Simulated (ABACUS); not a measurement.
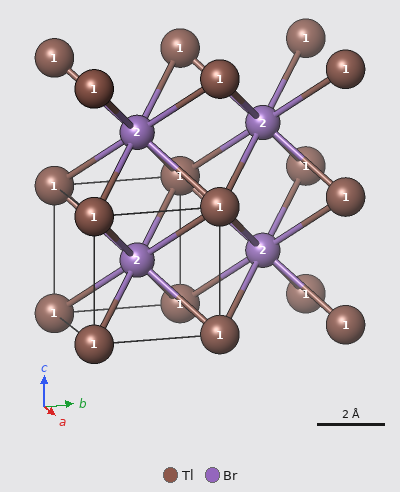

The structure as given in the input (ball-and-stick view of the cell of the calculation, repeated 1 × 2 × 2, seen slightly off an axis; atoms are numbered from 1 in the order of the input). Near neighbours in the crystal (not all of them lie inside the picture): Tl has 8 Br at 3.45 Å; Br has 8 Tl at 3.45 Å.

## TlBr: band-structure run

System: TlBr (2 atoms in the cell).
Method: Kohn-Sham DFT of a periodic cell, r2SCAN, SG15 ONCV 1.2 PBE, no spin polarisation (ABACUS 3.10.1).

The structure derives from an entry of the Crystallography Open Database. It belongs to a series of runs on one base structure; here: bands on the converged density.

Input file:
```
INPUT_PARAMETERS
suffix              TlBr
calculation         nscf
basis_type          pw
pseudo_dir          ./
symmetry            -1
dft_functional      MGGA_X_R2SCAN+MGGA_C_R2SCAN
ecutwfc             71.0
pseudo_rcut         10
nspin               1
nbands              20
ks_solver           dav
smearing_method     fd
smearing_sigma      0.00367493
scf_thr             1e-08
scf_nmax            100
mixing_type         broyden
mixing_beta         0.7
mixing_tau          1
init_chg            file
pw_diag_thr         1e-07
out_band            1
kpar                4
```

File STRU:
```
ATOMIC_SPECIES
Tl 204.3800 Tl_ONCV_PBE-1.2.upf
Br 79.9040 Br_ONCV_PBE-1.2.upf

LATTICE_CONSTANT
1.8897261246

LATTICE_VECTORS
3.9800000000 0.0000000000 0.0000000000
0.0000000000 3.9800000000 0.0000000000
0.0000000000 0.0000000000 3.9800000000

ATOMIC_POSITIONS
Direct

Tl
0.0
1
0.0000000000 0.0000000000 0.0000000000 1 1 1

Br
0.0
1
0.5000000000 0.5000000000 0.5000000000 1 1 1
```

File KPT:
```
K_POINTS
8
Line
0.00000000 0.00000000 0.00000000 10 // G
0.00000000 0.50000000 0.00000000 10 // X
0.50000000 0.50000000 0.00000000 10 // M
0.00000000 0.00000000 0.00000000 10 // G
0.50000000 0.50000000 0.50000000 10 // R
0.00000000 0.50000000 0.00000000 1 // X
0.50000000 0.50000000 0.00000000 10 // M
0.50000000 0.50000000 0.50000000 1 // R
```

Command:
```bash
OMP_NUM_THREADS=1 mpirun -np 4 abacus > log
```

Output:
```
ABACUS v3.10.1

               Atomic-orbital Based Ab-initio Computation at UStc

 ------------------------------------------------------------------------------------

 READING GENERAL INFORMATION
                           global_out_dir = OUT.TlBr/
                           global_in_card = INPUT
                               pseudo_dir = ./
                              orbital_dir =
                                    DSIZE = 4
                                    GSIZE = 1

 READING UNITCELL INFORMATION
                                    ntype = 2
                  lattice constant (Bohr) = 1.88973
              lattice constant (Angstrom) = 1

 READING ATOM TYPE 1
                               atom label = Tl
                      L=0, number of zeta = 1
                      L=1, number of zeta = 1
                      L=2, number of zeta = 1
             number of atom for this type = 1

 READING ATOM TYPE 2
                               atom label = Br
                      L=0, number of zeta = 1
                      L=1, number of zeta = 1
                      L=2, number of zeta = 1
             number of atom for this type = 1

                        TOTAL ATOM NUMBER = 2
DIRECT COORDINATES
    atom                   x                   y                   z     mag                  vx                  vy                  vz
taud_Tl1            0.0000000000        0.0000000000        0.0000000000  0.0000        0.0000000000        0.0000000000        0.0000000000
taud_Br1            0.5000000000        0.5000000000        0.5000000000  0.0000        0.0000000000        0.0000000000        0.0000000000

                          Volume (Bohr^3) = 425.447
                             Volume (A^3) = 63.0447

 Lattice vectors: (Cartesian coordinate: in unit of a_0)
                +3.98                  +0                  +0
                   +0               +3.98                  +0
                   +0                  +0               +3.98
 Reciprocal vectors: (Cartesian coordinate: in unit of 2 pi/a_0)
            +0.251256                  -0                  +0
                   -0           +0.251256                  -0
                   +0                  -0           +0.251256
 The esolver type has been set to : ksdft_pw

                PAO radial cut off (Bohr) = 10

 Read in pseudopotential file is Tl_ONCV_PBE-1.2.upf
                     pseudopotential type = NC
          exchange-correlation functional = PBE
                 nonlocal core correction = 0
                        valence electrons = 13
                                     lmax = 3
                           number of zeta = 0
                     number of projectors = 8
                           L of projector = 0
                           L of projector = 0
                           L of projector = 1
                           L of projector = 1
                           L of projector = 2
                           L of projector = 2
                           L of projector = 3
                           L of projector = 3
 XC functional updated to : MGGA_X_R2SCAN+MGGA_C_R2SCAN
          exchange-correlation functional = MGGA_X_R2SCAN+MGGA_C_R2SCAN
                PAO radial cut off (Bohr) = 10

 Read in pseudopotential file is Br_ONCV_PBE-1.2.upf
                     pseudopotential type = NC
          exchange-correlation functional = PBE
                 nonlocal core correction = 0
                        valence electrons = 7
                                     lmax = 2
                           number of zeta = 0
                     number of projectors = 6
                           L of projector = 0
                           L of projector = 0
                           L of projector = 1
                           L of projector = 1
                           L of projector = 2
                           L of projector = 2
 XC functional updated to : MGGA_X_R2SCAN+MGGA_C_R2SCAN
          exchange-correlation functional = MGGA_X_R2SCAN+MGGA_C_R2SCAN
     initial pseudo atomic orbital number = 0

 SETUP THE ELECTRONS NUMBER
            electron number of element Tl = 13
      total electron number of element Tl = 13
            electron number of element Br = 7
      total electron number of element Br = 7
            AUTOSET number of electrons:  = 20
                           occupied bands = 10
                                   NBANDS = 20
                                   NLOCAL = 18

%%%%%%%%%%%%%%%%%%%%%%%%%%%%%%%%%%%%%%%%%%%%%%%%%%%%%%%%%%%%%%%%%%%%%%%%%%%%%%%%%%%%%%%%%%%%%%%%%%%%%%%%%%
 Warning: the number of valence electrons in pseudopotential > 3 for Tl: [Xe] 4f14 5d10 6s2 6p1
 Pseudopotentials with additional electrons can yield (more) accurate outcomes, but may be less efficient.
 If you're confident that your chosen pseudopotential is appropriate, you can safely ignore this warning.
%%%%%%%%%%%%%%%%%%%%%%%%%%%%%%%%%%%%%%%%%%%%%%%%%%%%%%%%%%%%%%%%%%%%%%%%%%%%%%%%%%%%%%%%%%%%%%%%%%%%%%%%%%

 SETUP THE PLANE WAVE BASIS
 energy cutoff for charge/potential (unit:Ry) = 284
            fft grid for charge/potential = [ 45, 45, 45 ]
                        fft grid division = [ 1, 1, 1 ]
        big fft grid for charge/potential = [ 45, 45, 45 ]
                                     nbxx = 91125
                                     nrxx = 91125

 SETUP PLANE WAVES FOR CHARGE/POTENTIAL
                    number of plane waves = 34457
                         number of sticks = 1281

 PARALLEL PW FOR CHARGE/POTENTIAL
     PROC   COLUMNS(POT)             PW
        1           1281          34457
 --------------- sum -------------------
        1           1281          34457
                            number of |g| = 342
                                  max |g| = 25.6307
                                  min |g| = 0

----------- Double Check Mixing Parameters Begin ------------
mixing_type: broyden
mixing_beta: 0.7
mixing_gg0: 1
mixing_gg0_min: 0.1
mixing_ndim: 8
----------- Double Check Mixing Parameters End ------------

 SETUP K-POINTS
                                    nspin = 1
                                   nkstot = 62
K-POINTS DIRECT COORDINATES
 KPOINTS    DIRECT_X    DIRECT_Y    DIRECT_Z  WEIGHT
       1  0.00000000  0.00000000  0.00000000  1.0000
       2  0.00000000  0.05000000  0.00000000  1.0000
       3  0.00000000  0.10000000  0.00000000  1.0000
       4  0.00000000  0.15000000  0.00000000  1.0000
       5  0.00000000  0.20000000  0.00000000  1.0000
       6  0.00000000  0.25000000  0.00000000  1.0000
       7  0.00000000  0.30000000  0.00000000  1.0000
       8  0.00000000  0.35000000  0.00000000  1.0000
       9  0.00000000  0.40000000  0.00000000  1.0000
      10  0.00000000  0.45000000  0.00000000  1.0000
      11  0.00000000  0.50000000  0.00000000  1.0000
      12  0.05000000  0.50000000  0.00000000  1.0000
      13  0.10000000  0.50000000  0.00000000  1.0000
      14  0.15000000  0.50000000  0.00000000  1.0000
      15  0.20000000  0.50000000  0.00000000  1.0000
      16  0.25000000  0.50000000  0.00000000  1.0000
      17  0.30000000  0.50000000  0.00000000  1.0000
      18  0.35000000  0.50000000  0.00000000  1.0000
      19  0.40000000  0.50000000  0.00000000  1.0000
      20  0.45000000  0.50000000  0.00000000  1.0000
      21  0.50000000  0.50000000  0.00000000  1.0000
      22  0.45000000  0.45000000  0.00000000  1.0000
      23  0.40000000  0.40000000  0.00000000  1.0000
      24  0.35000000  0.35000000  0.00000000  1.0000
      25  0.30000000  0.30000000  0.00000000  1.0000
      26  0.25000000  0.25000000  0.00000000  1.0000
      27  0.20000000  0.20000000  0.00000000  1.0000
      28  0.15000000  0.15000000  0.00000000  1.0000
      29  0.10000000  0.10000000  0.00000000  1.0000
      30  0.05000000  0.05000000  0.00000000  1.0000
[... 32 further k points ...]

           k-point number in this process = 16
       minimum distributed K point number = 15

[... K-POINTS CARTESIAN COORDINATES: 16 rows ...]

[... K-POINTS DIRECT COORDINATES: 16 rows ...]

 SETUP PLANE WAVES FOR WAVE FUNCTIONS
     energy cutoff for wavefunc (unit:Ry) = 71
              fft grid for wave functions = [ 45, 45, 45 ]
                    number of plane waves = 5041
                         number of sticks = 357

 PARALLEL PW FOR WAVE FUNCTIONS
     PROC   COLUMNS(POT)             PW
        1            357           5041
 --------------- sum -------------------
        1            357           5041

 SETUP NONLOCAL PSEUDOPOTENTIALS IN PLANE WAVE BASIS
 Tl non-local projectors:
 projector 1 L=0
 projector 2 L=0
 projector 3 L=1
 projector 4 L=1
 projector 5 L=2
 projector 6 L=2
 projector 7 L=3
 projector 8 L=3
 Br non-local projectors:
 projector 1 L=0
 projector 2 L=0
 projector 3 L=1
 projector 4 L=1
 projector 5 L=2
 projector 6 L=2
      TOTAL NUMBER OF NONLOCAL PROJECTORS = 50

 Init Non-Local PseudoPotential table :
 Init Non-Local-Pseudopotential done.

                                     npwx = 4337

 -------------------------------------------
 NONSELF-CONSISTENT
 -------------------------------------------
                                 init_chg = file
 try to read charge from file
 Read in the charge density: OUT.TlBr//TlBr-CHARGE-DENSITY.restart
 try to read kinetic energy density from file
 Read in the kinetic energy density: OUT.TlBr//TlBr-TAU-DENSITY.restart

 PW ALGORITHM --------------- ION=   1  ELEC=   1--------------------------------

 k(1/62) Iter steps (avg)=23 threshold=1e-07
 k(2/62) Iter steps (avg)=29 threshold=1e-07
 k(3/62) Iter steps (avg)=17 threshold=1e-07
 k(4/62) Iter steps (avg)=16 threshold=1e-07
 k(5/62) Iter steps (avg)=15 threshold=1e-07
 k(6/62) Iter steps (avg)=15 threshold=1e-07
 k(7/62) Iter steps (avg)=16 threshold=1e-07
 k(8/62) Iter steps (avg)=18 threshold=1e-07
 k(9/62) Iter steps (avg)=22 threshold=1e-07
 k(10/62) Iter steps (avg)=25 threshold=1e-07
 k(11/62) Iter steps (avg)=29 threshold=1e-07
 k(12/62) Iter steps (avg)=28 threshold=1e-07
 k(13/62) Iter steps (avg)=28 threshold=1e-07
 k(14/62) Iter steps (avg)=29 threshold=1e-07
 k(15/62) Iter steps (avg)=28 threshold=1e-07
 k(16/62) Iter steps (avg)=24 threshold=1e-07
[... levels at 16 k points of this process ...]

 Density error is 0.00000000000
                          Error Threshold = 1.00000000000e-07
----------------------------------------------------------
     Energy           Rydberg                 eV
----------------------------------------------------------
 E_KohnSham     -122.3652728994      -1664.8649487566
 E_KS(sigma->0) -122.3652728994      -1664.8649487566
 E_Harris       -122.3652728994      -1664.8649487566
 E_band         -2.8566700858        -38.8669904735
 E_one_elec     -27.5884999622       -375.3607987581
 E_Hartree      24.2909771932        330.4956998149
 E_xc           -17.4227536440       -237.0487244081
 E_Ewald        -101.6449964864      -1382.9511254052
 E_entropy(-TS) -0.0000000000        -0.0000000000
 E_descf        0.0000000000         0.0000000000
 E_exx          0.0000000000         0.0000000000
 E_Fermi        0.4549537866         6.1899638243
----------------------------------------------------------

 charge density convergence is achieved
 final etot is -1664.8649488 eV
 EFERMI = 6.1899638243 eV

 STATE ENERGY(eV) AND OCCUPATIONS    NSPIN == 1
 1/16 kpoint (Cartesian) = 0.0000 0.0000 0.0000 (4337 pws)
       1       -9.03921      0.0322581
       2       -4.63912      0.0322581
       3       -4.63912      0.0322581
       4       -4.44766      0.0322581
       5       -4.44766      0.0322581
       6       -4.44766      0.0322581
       7       0.270467      0.0322581
       8        3.97108      0.0322581
       9        3.97108      0.0322581
      10        3.97108      0.0322581
      11        12.7487    3.46579e-59
      12        12.7487    3.46579e-59
      13        12.7487    3.46578e-59
      14        12.9559    5.49901e-61
      15        12.9559    5.49901e-61
      16        16.8289        0.00000
      17        19.5828        0.00000
      18        19.5828        0.00000
      19        19.5828        0.00000
      20        21.4464        0.00000

 2/16 kpoint (Cartesian) = 0.0000 0.012563 0.0000 (4329 pws)
       1       -9.03369      0.0322581
       2       -4.63884      0.0322581
       3       -4.63561      0.0322581
       4       -4.44932      0.0322581
       5       -4.44932      0.0322581
       6       -4.44751      0.0322581
       7       0.249710      0.0322581
       8        3.98169      0.0322581
       9        3.98247      0.0322581
      10        3.98247      0.0322581
      11        12.3197    1.84553e-55
      12        12.7130    7.08003e-59
      13        12.7130    7.08003e-59
      14        12.9713    4.04024e-61
      15        13.2997    5.67833e-64
      16        17.0031        0.00000
      17        19.5096        0.00000
      18        19.5096        0.00000
      19        19.5838        0.00000
      20        20.9070        0.00000

 3/16 kpoint (Cartesian) = 0.0000 0.025126 0.0000 (4292 pws)
       1       -9.01758      0.0322581
       2       -4.63804      0.0322581
       3       -4.62548      0.0322581
       4       -4.45415      0.0322581
       5       -4.45415      0.0322581
       6       -4.44707      0.0322581
       7       0.189513      0.0322581
       8        4.01542      0.0322581
       9        4.01582      0.0322581
      10        4.01582      0.0322581
      11        11.7015    4.32900e-50
      12        12.6094    5.63030e-58
      13        12.6094    5.63030e-58
      14        13.0173    1.61187e-61
      15        13.7250    1.14792e-67
      16        17.4531        0.00000
      17        19.3685        0.00000
      18        19.3685        0.00000
      19        19.5865        0.00000
      20        20.1746        0.00000

 4/16 kpoint (Cartesian) = 0.0000 0.037688 0.0000 (4304 pws)
       1       -8.99220      0.0322581
       2       -4.63679      0.0322581
       3       -4.60985      0.0322581
       4       -4.46166      0.0322581
       5       -4.46166      0.0322581
       6       -4.44639      0.0322581
       7      0.0959687      0.0322581
       8        4.06866      0.0322581
       9        4.06866      0.0322581
      10        4.07698      0.0322581
      11        11.0157    3.91320e-44
      12        12.4480    1.41874e-56
      13        12.4480    1.41874e-56
      14        13.0928    3.56055e-62
      15        14.2215    5.58752e-72
      16        18.0398        0.00000
      17        19.2642        0.00000
      18        19.2642        0.00000
      19        19.4726        0.00000
      20        19.5908        0.00000

 5/16 kpoint (Cartesian) = 0.0000 0.050251 0.0000 (4296 pws)
       1       -8.95974      0.0322581
       2       -4.63521      0.0322581
       3       -4.59043      0.0322581
       4       -4.47107      0.0322581
       5       -4.47107      0.0322581
       6       -4.44554      0.0322581
       7     -0.0213077      0.0322581
       8        4.13692      0.0322581
       9        4.13692      0.0322581
      10        4.17155      0.0322581
      11        10.3109    5.18435e-38
      12        12.2453    8.17052e-55
      13        12.2453    8.17051e-55
      14        13.1959    4.52506e-63
      15        14.8172    3.74616e-77
      16        18.6488        0.00000
      17        18.8201        0.00000
      18        19.2437        0.00000
      19        19.2437        0.00000
      20        19.5962        0.00000

 6/16 kpoint (Cartesian) = 0.0000 0.062814 0.0000 (4300 pws)
       1       -8.92310      0.0322581
       2       -4.63347      0.0322581
       3       -4.56931      0.0322581
       4       -4.48145      0.0322581
       5       -4.48145      0.0322581
       6       -4.44459      0.0322581
       7      -0.150243      0.0322581
       8        4.21493      0.0322581
       9        4.21493      0.0322581
      10        4.30223      0.0322581
      11        9.62193    4.99932e-32
      12        12.0219    7.13518e-53
      13        12.0219    7.13518e-53
      14        13.3232    3.54627e-64
      15        15.5130    3.38805e-83
      16        18.2248        0.00000
      17        19.2093        0.00000
      18        19.3190        0.00000
      19        19.3190        0.00000
      20        19.6023        0.00000

[... levels at 10 further k points ...]

 --------------------------------------------
 !FINAL_ETOT_IS -1664.864948756579 eV
 --------------------------------------------

 Output bands in file: OUT.TlBr/BANDS_1.dat
```

Standard output:
```
ABACUS v3.10.1

               Atomic-orbital Based Ab-initio Computation at UStc

 dft_functional readin is: MGGA_X_R2SCAN+MGGA_C_R2SCAN
 dft_functional in pseudopot file is: PBE
 Please make sure this is what you need
 dft_functional readin is: MGGA_X_R2SCAN+MGGA_C_R2SCAN
 dft_functional in pseudopot file is: PBE
 Please make sure this is what you need

%%%%%%%%%%%%%%%%%%%%%%%%%%%%%%%%%%%%%%%%%%%%%%%%%%%%%%%%%%%%%%%%%%%%%%%%%%%%%%%%%%%%%%%%%%%%%%%%%%%%%%%%%
 Warning: the number of valence electrons in pseudopotential > 3 for Tl: [Xe] 4f14 5d10 6s2 6p1
 Pseudopotentials with additional electrons can yield (more) accurate outcomes, but may be less efficient.
 If you're confident that your chosen pseudopotential is appropriate, you can safely ignore this warning.
%%%%%%%%%%%%%%%%%%%%%%%%%%%%%%%%%%%%%%%%%%%%%%%%%%%%%%%%%%%%%%%%%%%%%%%%%%%%%%%%%%%%%%%%%%%%%%%%%%%%%%%%%

 UNIFORM GRID DIM        : 45 * 45 * 45
 UNIFORM GRID DIM(BIG)   : 45 * 45 * 45
func,idMGGA_X_R2SCAN 497
func,idMGGA_C_R2SCAN 498
 ---------------------------------------------------------
 ---------------------------------------------------------
 SPIN    KPOINTS         PROCESSORS  THREADS
 1       62              4           4
 ---------------------------------------------------------
 Use plane wave basis
 ---------------------------------------------------------
 ELEMENT NATOM       XC
 Tl      1
 Br      1
 ---------------------------------------------------------
 Initial plane wave basis and FFT box
 ---------------------------------------------------------
 -------------------------------------------
 NONSELF-CONSISTENT :
 -------------------------------------------
 START CHARGE      : file
 ITER       ETOT/eV          EDIFF/eV         DRHO         DKIN     TIME/s
 DA1     -1.66486495e+03   0.00000000e+00   0.0000e+00   0.0000e+00  32.22
```

Summary:

```tsv
quantity	value
outcome	converged
space group (tolerance 0.01 Å)	Pm-3m (221)
electrons treated	20
Fermi energy of the self-consistent step	6.321 eV
gap on the band path	2.36 eV
hardware	4 threads of AMD EPYC (Zen 3), 16 GiB of memory available, shared host
wall time	33 s (CPU time 2.2 min)
peak memory	0.44 GiB
```

Remarks:

Spin–orbit coupling is left out, which matters for Tl.
